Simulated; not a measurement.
## Phonon calculation, with input and output: HfS (part 1 of 2)

System: HfS (P-6m2, 2 atoms in the cell).
Method: DFT LDA, scalar-relativistic, plane waves, PAW, no spin polarisation.

The structure derives from a Materials Project entry. It belongs to a series of runs on one base structure; here: response run with fd0.1.

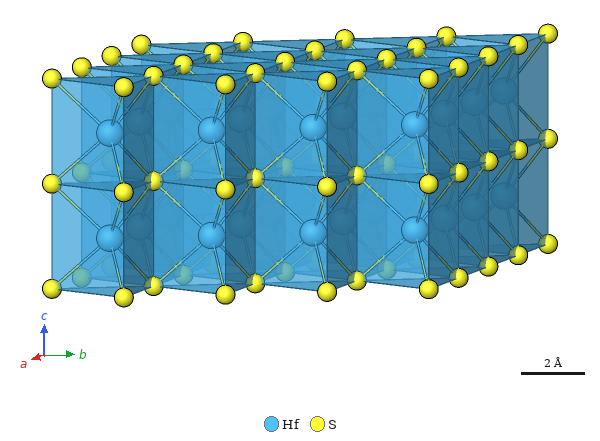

Fig. 1: The structure as given in the input (polyhedral view of the cell of the calculation, repeated 3 × 3 × 1, seen slightly off an axis; polyhedra are completed across the faces of the cell).

## Results in brief

| quantity | value |
| --- | --- |
| outcome | converged |
| space group (tolerance 0.01 Å) | P-6m2 (187) |
| electrons treated | 32 |
| free energy | −16349.8187 eV |
| Fermi energy | 19.154 eV |
| gap on the k-point mesh | none (metallic) |
| largest force (length of the vector) | under 0.001 eV/Å |
| hardware | 1 thread of Intel Xeon @ 2.50GHz (Skylake/Cascade Lake), 189 GiB of memory available, shared host |
| wall time | 8.8 min |
| peak memory | 0.67 GiB |

## Remarks

Results are sensitive to the k-point mesh. Spin–orbit coupling is left out, which matters for Hf.

## Input file
```yaml
crystal:
  lattice:
    - [3.3357621559, 0.0, 0.0]
    - [-1.6678810779, 2.888854768, 0.0]
    - [0.0, 0.0, 3.3772987972]
  atoms:
    - { symbol: Hf, position: [0.0, 0.0, 0.0] }
    - { symbol: S, position: [0.6666666667, 0.3333333333, 0.5] }
basis:
  ecutwfc: 420
kpoints:
  mp_grid: { grid: [12, 12, 12] }
hamiltonian:
  xc: lda
scf:
  occupations: { method: fermi_dirac, width: 0.15 }
output:
  eigenvalues: true
phonons:
  method: fd
  amplitude: 0.1
  supercell: [1, 1, 1]
  dielectric: false
```

Launch command:
```bash
dft run input.yaml --threads 1 --pin off --max-ram 3072MiB --backend cpu --events-out ev --progress --plain --runs-dir out
```

## Output
```
band count auto-derived: 21 (N_el = 32.0; filled up to band 16; 20 by the electrons, moments and atoms)
Engine: dft, x86_64-unknown-linux-gnu
Pseudopotentials: kind: paw
Pseudopotential: Hf, paw, valence charge 26, recommended cutoff 420 eV (normal), Hf.paw
Pseudopotential: S, paw, valence charge 6, recommended cutoff 420 eV (normal), S.paw
Functional definition: SPW92
  exchange = slater_x
  correlation = pw_c
Crystal: 2 atoms, lattice volume = 32.545 Å³
Basis set: ecut = 420 eV, 635 PW (Γ)
Bands: 21, of which v1, the nominal top of the filled ones, is band 16 counted from 1 (15 counted from 0)
Symmetry: 12 space group operations
k-points: 133 of 1728 (time reversal used)
Non-local potential: Hf, projectors of the file, l = 0: 3, l = 1: 2, l = 2: 2, l = 3: 3
Non-local potential: S, projectors of the file, l = 0: 2, l = 1: 2, l = 2: 2
PAW form: soft (Blöchl's): semilocal exchange-correlation on the pseudo side does not see the compensation charge
PAW frozen core: Hf, regenerated for the run's functional, and the local potential with it (the file was generated under x = pbe(κ = 0.804, μ = 0.2195149727645171), c = pbe(β = 0.06672455060314922))
PAW frozen core: S, regenerated for the run's functional, and the local potential with it (the file was generated under x = pbe(κ = 0.804, μ = 0.2195149727645171), c = pbe(β = 0.06672455060314922))
PAW one-centre angular grid: Hf, 590 points (default); XC on 64 Gauss nodes
PAW one-centre angular grid: S, 110 points (default); XC on 64 Gauss nodes
Initial density: superposition of atomic densities (neutral atoms: chi_scale 0, normalization atom), corrected by the library's trained network
Initial wavefunctions: pseudopotential atomic-orbital guess
Functional: x = slater, c = lda
SCF iter   1: F=—  HF=-16349.823675 eV  |F-HF|=—  |Δ(HF+E_count)|=         —  Δρ=6.84e-3  dr2=1.26e-2  ethr=1.77e-3  ⟨swp⟩=5.0  Hψ=12217  notcnv=0
preconditioner: auto → none  [metal: Δε(μ)=0.048 eV  Ē_g=17.939 eV  σ=0.150 eV  W_gap=0.08  n_scr=8 (ndim 8)  ℏωp=35.7 eV  f_vac=0.000  D(μ)=0.24/eV (n_scr^D=0)  sad-step TF]
SCF iter   2: F=—  HF=-16349.820901 eV  |F-HF|=—  |Δ(HF+E_count)|=   2.77e-3  Δρ=4.21e-3  dr2=5.89e-3  ethr=3.95e-5  ⟨swp⟩=1.0  Hψ=3858  notcnv=0
SCF iter   3: F=—  HF=-16349.818923 eV  |F-HF|=—  |Δ(HF+E_count)|=   1.98e-3  Δρ=9.39e-4  dr2=3.24e-4  ethr=1.84e-5  ⟨swp⟩=2.0  Hψ=4421  notcnv=0
SCF iter   4: F=—  HF=-16349.818681 eV  |F-HF|=—  |Δ(HF+E_count)|=   2.42e-4  Δρ=2.77e-4  dr2=1.09e-5  ethr=1.01e-6  ⟨swp⟩=2.0  Hψ=4920  notcnv=0
SCF iter   5: F=—  HF=-16349.818673 eV  |F-HF|=—  |Δ(HF+E_count)|=   8.08e-6  Δρ=5.47e-5  dr2=1.31e-6  ethr=3.40e-8  ⟨swp⟩=2.0  Hψ=4421  notcnv=0
SCF iter   6: F=—  HF=-16349.818672 eV  |F-HF|=—  |Δ(HF+E_count)|=   1.09e-6  Δρ=2.88e-5  dr2=4.11e-7  ethr=4.09e-9  ⟨swp⟩=2.0  Hψ=4999  notcnv=0
SCF iter   7: F=—  HF=-16349.818672 eV  |F-HF|=—  |Δ(HF+E_count)|=   1.66e-7  Δρ=6.60e-6  dr2=1.29e-8  ethr=1.29e-9  ⟨swp⟩=2.0  Hψ=4304  notcnv=0
SCF iter   8: F=-16349.818672 eV  HF=-16349.818672 eV  |F-HF|=9.82e-11  |Δ(HF+E_count)|=   3.73e-9  Δρ=9.40e-7  dr2=1.86e-10  ethr=3.13e-12  ⟨swp⟩=3.6  Hψ=12523  notcnv=0
SCF 1 converged in 8 iterations: F = -16349.818672 eV  dr2 = 1.86e-10
  greatest PAW one-centre occupation: 0.998 electrons in one spin orbital (limit 2), on the Hf atom at site 0 (counted from 0), in its partial waves of l = 3
Symmetry: 2 space group operations
k-points: 518 of 1728 (time reversal used)
Initial density: handed on by an earlier stage of this run
Initial wavefunctions: those handed on with the density
iter 1 solved again at ethr=4.91e-5 eV; its pass at ethr=3.10e-3 eV (dr2=1.57e-2 eV) is discarded
SCF iter   1: F=—  HF=-16349.771261 eV  |F-HF|=—  |Δ(HF+E_count)|=         —  Δρ=1.10e-2  dr2=1.58e-2  ethr=4.91e-5  ⟨swp⟩=1.0  Hψ=64373  notcnv=0
preconditioner: auto → none  [metal: Δε(μ)=0.007 eV  Ē_g=17.931 eV  σ=0.150 eV  W_gap=0.01  n_scr=8 (ndim 8)  ℏωp=35.7 eV  f_vac=0.000  D(μ)=0.24/eV (n_scr^D=0)]
SCF iter   2: F=—  HF=-16349.765157 eV  |F-HF|=—  |Δ(HF+E_count)|=   6.10e-3  Δρ=4.64e-3  dr2=1.43e-3  ethr=4.91e-5  ⟨swp⟩=2.0  Hψ=14734  notcnv=0
SCF iter   3: F=—  HF=-16349.764648 eV  |F-HF|=—  |Δ(HF+E_count)|=   5.09e-4  Δρ=1.20e-3  dr2=1.04e-4  ethr=4.47e-6  ⟨swp⟩=2.7  Hψ=17408  notcnv=0
SCF iter   4: F=—  HF=-16349.764636 eV  |F-HF|=—  |Δ(HF+E_count)|=   1.21e-5  Δρ=2.01e-4  dr2=1.03e-5  ethr=3.24e-7  ⟨swp⟩=2.0  Hψ=19180  notcnv=0
SCF iter   5: F=—  HF=-16349.764625 eV  |F-HF|=—  |Δ(HF+E_count)|=   1.09e-5  Δρ=7.81e-5  dr2=2.61e-6  ethr=3.21e-8  ⟨swp⟩=2.0  Hψ=18988  notcnv=0
SCF iter   6: F=—  HF=-16349.764623 eV  |F-HF|=—  |Δ(HF+E_count)|=   1.60e-6  Δρ=3.19e-5  dr2=2.99e-7  ethr=8.17e-9  ⟨swp⟩=2.0  Hψ=16617  notcnv=0
SCF iter   7: F=—  HF=-16349.764623 eV  |F-HF|=—  |Δ(HF+E_count)|=   6.86e-8  Δρ=6.93e-6  dr2=1.04e-8  ethr=9.33e-10  ⟨swp⟩=2.3  Hψ=16782  notcnv=0
SCF iter   8: F=—  HF=-16349.764623 eV  |F-HF|=—  |Δ(HF+E_count)|=   1.49e-9  Δρ=1.25e-6  dr2=5.86e-10  ethr=3.24e-11  ⟨swp⟩=2.0  Hψ=19170  notcnv=0
SCF iter   9: F=-16349.764623 eV  HF=-16349.764623 eV  |F-HF|=0.00e0  |Δ(HF+E_count)|=  2.53e-10  Δρ=1.38e-7  dr2=2.64e-12  ethr=1.00e-12  ⟨swp⟩=4.9  Hψ=41266  notcnv=0
SCF 2 converged in 9 iterations: F = -16349.764623 eV  dr2 = 2.64e-12
Symmetry: 6 space group operations
k-points: 193 of 1728 (time reversal used)
iter 1 solved again at ethr=2.17e-4 eV; its pass at ethr=3.10e-3 eV (dr2=6.96e-2 eV) is discarded
SCF iter   1: F=—  HF=-16349.793606 eV  |F-HF|=—  |Δ(HF+E_count)|=         —  Δρ=1.46e-2  dr2=7.01e-2  ethr=2.17e-4  ⟨swp⟩=1.0  Hψ=23852  notcnv=0
preconditioner: auto → none  [metal: Δε(μ)=0.086 eV  Ē_g=17.942 eV  σ=0.150 eV  W_gap=0.14  n_scr=8 (ndim 8)  ℏωp=35.7 eV  f_vac=0.000  D(μ)=0.22/eV (n_scr^D=0)]
SCF iter   2: F=—  HF=-16349.768079 eV  |F-HF|=—  |Δ(HF+E_count)|=   2.55e-2  Δρ=5.81e-3  dr2=3.27e-3  ethr=2.17e-4  ⟨swp⟩=2.0  Hψ=6674  notcnv=0
SCF iter   3: F=—  HF=-16349.766886 eV  |F-HF|=—  |Δ(HF+E_count)|=   1.19e-3  Δρ=2.51e-3  dr2=4.25e-4  ethr=1.02e-5  ⟨swp⟩=2.0  Hψ=7062  notcnv=0
SCF iter   4: F=—  HF=-16349.766766 eV  |F-HF|=—  |Δ(HF+E_count)|=   1.20e-4  Δρ=8.55e-4  dr2=4.95e-5  ethr=1.33e-6  ⟨swp⟩=2.0  Hψ=4495  notcnv=0
SCF iter   5: F=—  HF=-16349.766752 eV  |F-HF|=—  |Δ(HF+E_count)|=   1.41e-5  Δρ=1.62e-4  dr2=4.11e-6  ethr=1.55e-7  ⟨swp⟩=2.0  Hψ=7115  notcnv=0
SCF iter   6: F=—  HF=-16349.766751 eV  |F-HF|=—  |Δ(HF+E_count)|=   6.77e-7  Δρ=3.38e-5  dr2=2.15e-7  ethr=1.29e-8  ⟨swp⟩=2.0  Hψ=7159  notcnv=0
SCF iter   7: F=—  HF=-16349.766749 eV  |F-HF|=—  |Δ(HF+E_count)|=   1.73e-6  Δρ=6.42e-6  dr2=5.53e-9  ethr=6.73e-10  ⟨swp⟩=2.9  Hψ=7463  notcnv=0
SCF iter   8: F=—  HF=-16349.766749 eV  |F-HF|=—  |Δ(HF+E_count)|=  9.11e-10  Δρ=1.80e-6  dr2=7.52e-10  ethr=1.73e-11  ⟨swp⟩=2.0  Hψ=7014  notcnv=0
SCF iter   9: F=-16349.766749 eV  HF=-16349.766749 eV  |F-HF|=0.00e0  |Δ(HF+E_count)|=  2.24e-10  Δρ=2.09e-7  dr2=4.09e-12  ethr=1.00e-12  ⟨swp⟩=3.1  Hψ=17020  notcnv=0
SCF 3 converged in 9 iterations: F = -16349.766749 eV  dr2 = 4.09e-12
iter 1 solved again at ethr=1.28e-5 eV; its pass at ethr=3.10e-3 eV (dr2=4.09e-3 eV) is discarded
SCF iter   1: F=—  HF=-16349.765545 eV  |F-HF|=—  |Δ(HF+E_count)|=         —  Δρ=4.54e-3  dr2=4.22e-3  ethr=1.28e-5  ⟨swp⟩=1.9  Hψ=60470  notcnv=0
preconditioner: auto → none  [metal: Δε(μ)=0.007 eV  Ē_g=17.933 eV  σ=0.150 eV  W_gap=0.01  n_scr=8 (ndim 8)  ℏωp=35.7 eV  f_vac=0.000  D(μ)=0.24/eV (n_scr^D=0)]
SCF iter   2: F=—  HF=-16349.764657 eV  |F-HF|=—  |Δ(HF+E_count)|=   8.88e-4  Δρ=2.11e-3  dr2=5.90e-4  ethr=1.28e-5  ⟨swp⟩=2.0  Hψ=12354  notcnv=0
SCF iter   3: F=—  HF=-16349.764623 eV  |F-HF|=—  |Δ(HF+E_count)|=   3.38e-5  Δρ=4.73e-4  dr2=3.67e-5  ethr=1.84e-6  ⟨swp⟩=1.0  Hψ=10879  notcnv=0
SCF iter   4: F=—  HF=-16349.764620 eV  |F-HF|=—  |Δ(HF+E_count)|=   3.84e-6  Δρ=8.75e-5  dr2=3.15e-6  ethr=1.15e-7  ⟨swp⟩=2.0  Hψ=16691  notcnv=0
SCF iter   5: F=—  HF=-16349.764623 eV  |F-HF|=—  |Δ(HF+E_count)|=   3.85e-6  Δρ=3.04e-5  dr2=2.99e-7  ethr=9.85e-9  ⟨swp⟩=2.0  Hψ=18498  notcnv=0
SCF iter   6: F=—  HF=-16349.764623 eV  |F-HF|=—  |Δ(HF+E_count)|=   1.13e-7  Δρ=9.69e-6  dr2=1.16e-8  ethr=9.35e-10  ⟨swp⟩=2.0  Hψ=18149  notcnv=0
SCF iter   7: F=—  HF=-16349.764623 eV  |F-HF|=—  |Δ(HF+E_count)|=   2.02e-9  Δρ=2.69e-6  dr2=6.94e-10  ethr=3.63e-11  ⟨swp⟩=2.3  Hψ=19042  notcnv=0
SCF iter   8: F=-16349.764623 eV  HF=-16349.764623 eV  |F-HF|=2.55e-11  |Δ(HF+E_count)|=  1.09e-11  Δρ=5.33e-7  dr2=4.04e-11  ethr=1.00e-12  ⟨swp⟩=4.8  Hψ=42094  notcnv=0
SCF 4 converged in 8 iterations: F = -16349.764623 eV  dr2 = 4.04e-11
iter 1 solved again at ethr=3.55e-5 eV; its pass at ethr=3.10e-3 eV (dr2=1.14e-2 eV) is discarded
SCF iter   1: F=—  HF=-16349.770321 eV  |F-HF|=—  |Δ(HF+E_count)|=         —  Δρ=6.11e-3  dr2=1.17e-2  ethr=3.55e-5  ⟨swp⟩=1.5  Hψ=22435  notcnv=0
preconditioner: auto → none  [metal: Δε(μ)=0.010 eV  Ē_g=17.938 eV  σ=0.150 eV  W_gap=0.02  n_scr=8 (ndim 8)  ℏωp=35.7 eV  f_vac=0.000  D(μ)=0.22/eV (n_scr^D=0)]
SCF iter   2: F=—  HF=-16349.766932 eV  |F-HF|=—  |Δ(HF+E_count)|=   3.39e-3  Δρ=2.70e-3  dr2=1.02e-3  ethr=3.55e-5  ⟨swp⟩=2.0  Hψ=5334  notcnv=0
SCF iter   3: F=—  HF=-16349.766766 eV  |F-HF|=—  |Δ(HF+E_count)|=   1.66e-4  Δρ=1.01e-3  dr2=1.60e-4  ethr=3.18e-6  ⟨swp⟩=3.0  Hψ=7359  notcnv=0
SCF iter   4: F=—  HF=-16349.766752 eV  |F-HF|=—  |Δ(HF+E_count)|=   1.41e-5  Δρ=1.67e-4  dr2=4.94e-6  ethr=5.01e-7  ⟨swp⟩=2.4  Hψ=5722  notcnv=0
SCF iter   5: F=—  HF=-16349.766752 eV  |F-HF|=—  |Δ(HF+E_count)|=   1.95e-7  Δρ=5.97e-5  dr2=1.32e-6  ethr=1.54e-8  ⟨swp⟩=2.0  Hψ=7244  notcnv=0
SCF iter   6: F=—  HF=-16349.766749 eV  |F-HF|=—  |Δ(HF+E_count)|=   2.79e-6  Δρ=1.82e-5  dr2=3.41e-8  ethr=4.14e-9  ⟨swp⟩=2.0  Hψ=7013  notcnv=0
SCF iter   7: F=—  HF=-16349.766749 eV  |F-HF|=—  |Δ(HF+E_count)|=   1.08e-9  Δρ=2.62e-6  dr2=7.15e-10  ethr=1.07e-10  ⟨swp⟩=2.3  Hψ=6238  notcnv=0
SCF iter   8: F=-16349.766749 eV  HF=-16349.766749 eV  |F-HF|=6.00e-11  |Δ(HF+E_count)|=  1.06e-10  Δρ=5.20e-7  dr2=6.53e-11  ethr=1.00e-12  ⟨swp⟩=4.8  Hψ=15256  notcnv=0
SCF 5 converged in 8 iterations: F = -16349.766749 eV  dr2 = 6.53e-11
the harmonic batch is solved at displacements of 0.025 Å and a dr2 threshold of 1.0e-9 eV too, to whose constants those of the typed 0.1 Å and 1.0e-9 eV are held (scf.occupations.method, Limitations)
SCF iter   1: F=—  HF=-16349.823675 eV  |F-HF|=—  |Δ(HF+E_count)|=         —  Δρ=6.84e-3  dr2=1.26e-2  ethr=1.77e-3  ⟨swp⟩=5.0  Hψ=12217  notcnv=0
SCF iter   2: F=—  HF=-16349.820901 eV  |F-HF|=—  |Δ(HF+E_count)|=   2.77e-3  Δρ=4.21e-3  dr2=5.89e-3  ethr=3.95e-5  ⟨swp⟩=1.0  Hψ=3858  notcnv=0
SCF iter   3: F=—  HF=-16349.818923 eV  |F-HF|=—  |Δ(HF+E_count)|=   1.98e-3  Δρ=9.39e-4  dr2=3.24e-4  ethr=1.84e-5  ⟨swp⟩=2.0  Hψ=4421  notcnv=0
SCF iter   4: F=—  HF=-16349.818681 eV  |F-HF|=—  |Δ(HF+E_count)|=   2.42e-4  Δρ=2.77e-4  dr2=1.09e-5  ethr=1.01e-6  ⟨swp⟩=2.0  Hψ=4920  notcnv=0
SCF iter   5: F=—  HF=-16349.818673 eV  |F-HF|=—  |Δ(HF+E_count)|=   8.08e-6  Δρ=5.47e-5  dr2=1.31e-6  ethr=3.40e-8  ⟨swp⟩=2.0  Hψ=4421  notcnv=0
SCF iter   6: F=—  HF=-16349.818672 eV  |F-HF|=—  |Δ(HF+E_count)|=   1.09e-6  Δρ=2.88e-5  dr2=4.11e-7  ethr=4.09e-9  ⟨swp⟩=2.0  Hψ=4999  notcnv=0
SCF iter   7: F=—  HF=-16349.818672 eV  |F-HF|=—  |Δ(HF+E_count)|=   1.66e-7  Δρ=6.60e-6  dr2=1.29e-8  ethr=1.29e-9  ⟨swp⟩=2.0  Hψ=4304  notcnv=0
SCF iter   8: F=-16349.818672 eV  HF=-16349.818672 eV  |F-HF|=9.82e-11  |Δ(HF+E_count)|=   3.73e-9  Δρ=9.40e-7  dr2=1.86e-10  ethr=3.13e-12  ⟨swp⟩=3.6  Hψ=12523  notcnv=0
SCF 6 converged in 8 iterations: F = -16349.818672 eV  dr2 = 1.86e-10
Initial wavefunctions: pseudopotential atomic-orbital guess (no wavefunctions were taken with the density)
iter 1 solved again at ethr=3.06e-6 eV; its pass at ethr=3.10e-3 eV (dr2=9.80e-4 eV) is discarded
SCF iter   1: F=—  HF=-16349.815702 eV  |F-HF|=—  |Δ(HF+E_count)|=         —  Δρ=2.79e-3  dr2=9.87e-4  ethr=3.06e-6  ⟨swp⟩=2.1  Hψ=66733  notcnv=0
preconditioner: auto → none  [metal: Δε(μ)=0.023 eV  Ē_g=17.935 eV  σ=0.150 eV  W_gap=0.04  n_scr=8 (ndim 8)  ℏωp=35.7 eV  f_vac=0.000  D(μ)=0.24/eV (n_scr^D=0)]
SCF iter   2: F=—  HF=-16349.815322 eV  |F-HF|=—  |Δ(HF+E_count)|=   3.80e-4  Δρ=1.17e-3  dr2=9.03e-5  ethr=3.06e-6  ⟨swp⟩=2.0  Hψ=14724  notcnv=0
SCF iter   3: F=—  HF=-16349.815288 eV  |F-HF|=—  |Δ(HF+E_count)|=   3.39e-5  Δρ=2.97e-4  dr2=6.06e-6  ethr=2.82e-7  ⟨swp⟩=2.5  Hψ=15907  notcnv=0
SCF iter   4: F=—  HF=-16349.815286 eV  |F-HF|=—  |Δ(HF+E_count)|=   1.68e-6  Δρ=3.68e-5  dr2=2.04e-7  ethr=1.89e-8  ⟨swp⟩=2.1  Hψ=18733  notcnv=0
SCF iter   5: F=—  HF=-16349.815286 eV  |F-HF|=—  |Δ(HF+E_count)|=   5.82e-8  Δρ=1.32e-5  dr2=6.13e-8  ethr=6.38e-10  ⟨swp⟩=2.0  Hψ=19385  notcnv=0
SCF iter   6: F=—  HF=-16349.815286 eV  |F-HF|=—  |Δ(HF+E_count)|=   2.05e-8  Δρ=3.96e-6  dr2=4.56e-9  ethr=1.91e-10  ⟨swp⟩=2.0  Hψ=18720  notcnv=0
SCF iter   7: F=—  HF=-16349.815286 eV  |F-HF|=—  |Δ(HF+E_count)|=   1.58e-9  Δρ=1.11e-6  dr2=1.21e-10  ethr=1.42e-11  ⟨swp⟩=2.0  Hψ=18625  notcnv=0
SCF iter   8: F=-16349.815286 eV  HF=-16349.815286 eV  |F-HF|=1.09e-11  |Δ(HF+E_count)|=  7.28e-12  Δρ=1.44e-7  dr2=5.83e-12  ethr=1.00e-12  ⟨swp⟩=4.2  Hψ=38150  notcnv=0
SCF 7 converged in 8 iterations: F = -16349.815286 eV  dr2 = 5.83e-12
iter 1 solved again at ethr=1.38e-5 eV; its pass at ethr=3.10e-3 eV (dr2=4.42e-3 eV) is discarded
```
